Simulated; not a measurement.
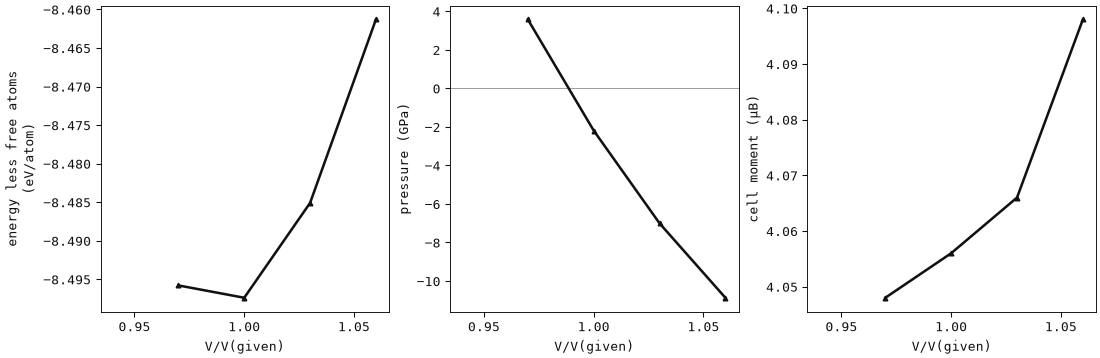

Plotted: energy less free atoms, pressure and cell moment against V/V(given) for MnRh, space group Pm-3m (No. 221).

Cell as given: a = 3.044 Å, b = 3.044 Å, c = 3.044 Å, α = 90.00°, β = 90.00°, γ = 90.00°; 2 atoms.

Method: periodic Kohn-Sham DFT of a crystal at fixed atoms, scaled to the stated factor times the given cell; pressure positive in compression, energy less spherical unpolarised free atoms. Level: PBE, collinear spin. The state reached is ferromagnetic.

method all-electron LAPW; relativity scalar; k mesh 11×11×11; occupations Fermi–Dirac; smearing width 0.03 eV; basis error target 0.25 (meV/atom); nucleus Gaussian.

V(given) is 14.10 Å³/atom.

The point at V/V(given) 0.941 is left out of the plot. What does the calculation give there?

```tsv
V/V(given)	energy less free atoms (eV/atom)	pressure (GPa)	cell moment (μB)
0.941	-8.4779	10.4	4.040
```

Note: the moment on Mn can depend on the start.

Time and hardware: 5 timed runs behind this (inputs of 2 atoms) needed 33 to 42 s of wall time each (median 39 s), on one thread (processor not recorded). The program was a development build.
